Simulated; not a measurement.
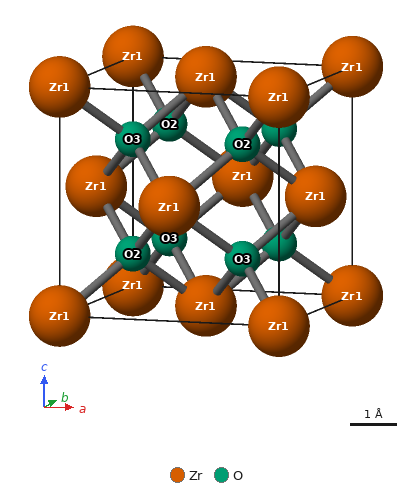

**Figure 1.** The structure as given in the input (ball-and-stick view of the cell 4 times as large as that of the calculation, set on its symmetry axes, seen slightly off an axis; atoms are numbered from 1 in the order of the input).

# Dielectric-response calculation of ZrO2

- system: ZrO2 (Fm-3m, 3 atoms in the cell)
- method: DFT PBE, scalar-relativistic, plane waves, PAW, no spin polarisation

The structure derives from an entry of the Crystallography Open Database. Figures and captions count atoms from 1; the log counts them from 0 in places.

**The input**
```yaml
crystal:
  lattice:
    - [0.0, 2.535, 2.535]
    - [2.535, 0.0, 2.535]
    - [2.535, 2.535, 0.0]
  atoms:
    - { symbol: Zr, position: [0.0, 0.0, 0.0] }
    - { symbol: O, position: [0.25, 0.25, 0.25] }
    - { symbol: O, position: [0.75, 0.75, 0.75] }
basis:
  ecutwfc: 420
  ecutrho_ratio: 4
kpoints:
  mp_grid: { grid: [8, 8, 8] }
hamiltonian:
  xc: pbe
scf:
  occupations: { method: fixed }
output:
  forces: true
  stress: false
  eigenvalues: true
dielectric:
  field_mesh: kpoints
```

Command:
```bash
dft run input.yaml --threads 4 --pin off --max-ram 10240MiB --backend cpu --events-out ev --progress --plain --runs-dir out
```

**Output**
```
Engine: dft, aarch64-unknown-linux-gnu
Pseudopotentials: kind: paw
Pseudopotential: Zr, paw, valence charge 12, recommended cutoff 420 eV (normal), Zr.paw
Pseudopotential: O, paw, valence charge 6, recommended cutoff 420 eV (normal), O.paw
Functional definition: PBE
  parameter kappa = 0.804
  parameter beta = 0.06672455060314922
  exchange = pbe_x(kappa = kappa, mu = beta*pi^2/3)
  correlation = pbe_c(beta = beta)
Crystal: 3 atoms, lattice volume = 32.581 Å³
Basis set: ecut = 420 eV, 609 PW (Γ), exchange–correlation on 48×48×48 points (8 copies of the dense FFT grid, shifted against one another)
Bands: 16, of which v1, the nominal top of the filled ones, is band 12 counted from 1 (11 counted from 0)
Symmetry: 48 space group operations
k-points: 59 of 512 (irreducible under 8 space group operations, time reversal used)
Non-local potential: Zr, projectors of the file, l = 0: 3, l = 1: 2, l = 2: 2, l = 3: 2
Non-local potential: O, projectors of the file, l = 0: 2, l = 1: 2, l = 2: 1
PAW form: soft (Blöchl's): semilocal exchange-correlation on the pseudo side does not see the compensation charge
PAW one-centre angular grid: Zr, 590 points (default); XC on 64 Gauss nodes
PAW one-centre angular grid: O, 110 points (default); XC on 64 Gauss nodes
Initial density: superposition of atomic densities (neutral atoms: chi_scale 0, normalization atom), corrected by the library's trained network
Initial wavefunctions: pseudopotential atomic-orbital guess
Functional: x = pbe(κ = 0.804, μ = 0.2195149727645171), c = pbe(β = 0.06672455060314922)
SCF iter   1: F=—  HF=-5323.802231 eV  |F-HF|=—  |Δ(HF+E_count)|=         —  Δρ=2.19e-3  dr2=1.00e-3  ethr=1.77e-3  ⟨swp⟩=4.0  Hψ=4133  notcnv=0  defer=118
preconditioner: auto → none  [insulator: Δε(μ)=3.425 eV  Ē_g=17.353 eV  n_scr=14 (ndim 8)  ℏωp=30.5 eV  f_vac=0.023  ε∞_Penn≈4.1]
SCF iter   2: F=—  HF=-5323.801672 eV  |F-HF|=—  |Δ(HF+E_count)|=   5.59e-4  Δρ=1.42e-3  dr2=4.92e-4  ethr=4.17e-6  ⟨swp⟩=2.0  Hψ=2239  notcnv=0  defer=118
SCF iter   3: F=—  HF=-5323.801587 eV  |F-HF|=—  |Δ(HF+E_count)|=   8.54e-5  Δρ=5.87e-4  dr2=1.82e-5  ethr=2.05e-6  ⟨swp⟩=2.0  Hψ=1420  notcnv=0  defer=118
SCF iter   4: F=—  HF=-5323.801645 eV  |F-HF|=—  |Δ(HF+E_count)|=   5.88e-5  Δρ=1.55e-4  dr2=1.42e-6  ethr=7.58e-8  ⟨swp⟩=2.0  Hψ=1610  notcnv=0  defer=39
SCF iter   5: F=—  HF=-5323.801652 eV  |F-HF|=—  |Δ(HF+E_count)|=   6.66e-6  Δρ=1.33e-5  dr2=1.44e-8  ethr=5.93e-9  ⟨swp⟩=2.0  Hψ=1652  notcnv=0  defer=2
SCF iter   6: F=—  HF=-5323.801652 eV  |F-HF|=—  |Δ(HF+E_count)|=   4.55e-8  Δρ=2.15e-6  dr2=9.13e-10  ethr=6.00e-11  ⟨swp⟩=2.0  Hψ=1581  notcnv=0  defer=6
SCF iter   7: F=-5323.801652 eV  HF=-5323.801652 eV  |F-HF|=3.46e-11  |Δ(HF+E_count)|=  7.09e-11  Δρ=6.55e-7  dr2=6.96e-11  ethr=1.00e-12  ⟨swp⟩=5.9  Hψ=4282  notcnv=0
SCF 1 converged in 7 iterations: F = -5323.801652 eV  dr2 = 6.96e-11
  greatest PAW one-centre occupation: 0.995 electrons in one spin orbital (limit 2), on the Zr atom at site 0 (counted from 0), in its partial waves of l = 0
```

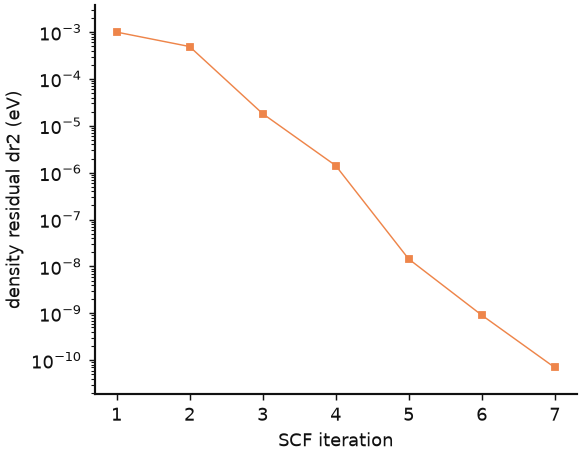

**Figure 2.** Convergence of the self-consistent field: density residual dr2 against the SCF iteration. The residual falls at every step.

```
DFPT response loops at Γ: preconditioner auto → none (the input reference at scf.mixing.eps_inf says where Resta's filter doesn't serve); β = 0.50; Broyden in place of MSR1
SCF converged after 7 iterations
Free energy (F): -5323.801652 eV
Harris-Foulkes:  -5323.801652 eV  (|F-HF|=3.46e-11)
Internal energy: -5323.801652 eV  (E = F + TS)
E sigma→0 (E₀):  -5323.801652 eV
Fermi energy:    12.345561 eV
--- Per-component energies (eV) ---
  E_band       = -56.251799
  E_kinetic    = 689.111517
  E_local      = -1130.942389  (includes V_loc(G=0)·N_el)
  E_nonlocal   = 171.186859
  E_hartree    = 373.963851
  E_xc         = -312.418181
  E_vxc        = -383.464140  (∫ρ·V_xc dr)
  E_paw        = -3268.957073  (= ΣΔE_a)
  E_vpaw       = -150.076188  (= ΣTr[D̂ρ^β])
  E_aug_tail   = 0.005057  (compensation charges beyond the density's cutoff)
  E_ewald      = -1845.751294
  E_smearing   = -0.000000  (= −TS)
  E_closure    = 0.000000  (closes the sum)
  Σ components = -5323.801652   (vs F -5323.801652, Δ=0.00e0)
--- Forces (eV/Å), atoms counted from 1 ---
  atom   1  Zr    -0.00000000     0.00000000     0.00000000
  atom   2  O      0.00000000    -0.00000000    -0.00000000
  atom   3  O     -0.00000000    -0.00000000    -0.00000000
  max |Σ_I F_I| component: 2.17e-19 eV/Å
--- Band table (eV; the first three rows and the last of 59) ---
  k-point 0: bands = ["-35.6790", "-13.5001", "-13.5001", "-13.5001", "-5.9088", "-3.3045", "7.0461", "7.0461", "7.0461", "11.8101", "11.8101", "11.8101", "15.7383", "15.7383", "19.0149", "21.8531"]
  k-point 1: bands = ["-35.6717", "-13.6186", "-13.5110", "-13.5110", "-5.6839", "-3.4649", "7.1989", "7.1989", "7.4743", "11.4411", "11.5270", "11.5270", "16.0295", "16.0295", "19.4809", "21.3283"]
  k-point 2: bands = ["-35.6540", "-13.8844", "-13.5372", "-13.5372", "-5.2047", "-3.7470", "7.5730", "7.5730", "8.4798", "10.7065", "11.0337", "11.0337", "16.4479", "16.4479", "19.2558", "21.1863"]
  k-point 58: bands = ["-35.6123", "-13.9953", "-13.9953", "-13.6881", "-4.1158", "-4.1158", "7.5576", "7.6443", "9.9492", "9.9492", "10.9535", "12.1406", "16.8435", "16.9884", "18.7376", "18.7376"]
--- Dielectric response (ions clamped): 1 representative field direction + reference, on 59 of 512 k-points (Σ response iterations 7) ---
  k mesh reduced under 8 symmetry operations, with k and −k counted as one. Each operation leaves every solved perturbation unchanged. A smaller set is not considered because the run solves the response to a homogeneous field
  ε∞ (high-frequency dielectric tensor):
        5.777172    -0.000000    -0.000000
       -0.000000     5.777172     0.000000
       -0.000000    -0.000000     5.777172
  Born effective charges Z* (e; rows j = field, columns β = displacement):
    site 0:
         5.75100   -0.00000    0.00000
        -0.00000    5.75100    0.00000
         0.00000    0.00000    5.75100
    site 1:
        -2.87550    0.00000   -0.00000
         0.00000   -2.87550   -0.00000
         0.00000   -0.00000   -2.87550
    site 2:
        -2.87550    0.00000   -0.00000
         0.00000   -2.87550   -0.00000
         0.00000   -0.00000   -2.87550
  Z* charge neutrality: 3.833e-5 e pre-enforcement
  k-mesh period / interband length: 28.7 Å / 1.34 Å = 21.41 at k = (0.0000, 0.0000, 0.0000), direct gap 3.928 eV — 14 or more, which is no proof of convergence
```

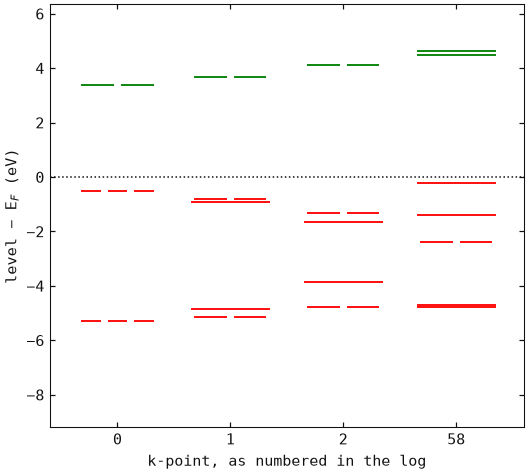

**Figure 3.** Kohn–Sham levels near the Fermi level (dotted) at the few k-points that the log prints; levels within 0.02 eV of each other stand side by side. Among these points the highest filled and lowest empty levels are 3.60 eV apart; the gap on the full mesh, 3.39 eV, has an edge at a point that isn't printed.

**Key numbers**

| quantity | value |
| --- | --- |
| outcome | converged |
| space group (tolerance 0.01 Å) | Fm-3m (225) |
| electrons treated | 24 |
| free energy | −5323.8017 eV |
| Fermi energy | 12.346 eV |
| gap on the k-point mesh | 3.39 eV |
| largest force (length of the vector) | under 0.001 eV/Å |
| ε∞ (xx, yy, zz) | 5.78, 5.78, 5.78 |
| Born charges (mean of the diagonal) | Zr1 (5.75 e); O2, O3 (−2.88 e) |
| hardware | 4 threads of Arm Neoverse V1, 24 GiB of memory available, shared host |
| wall time | 3.6 s (CPU time 12 s) |
| peak memory | 0.39 GiB |
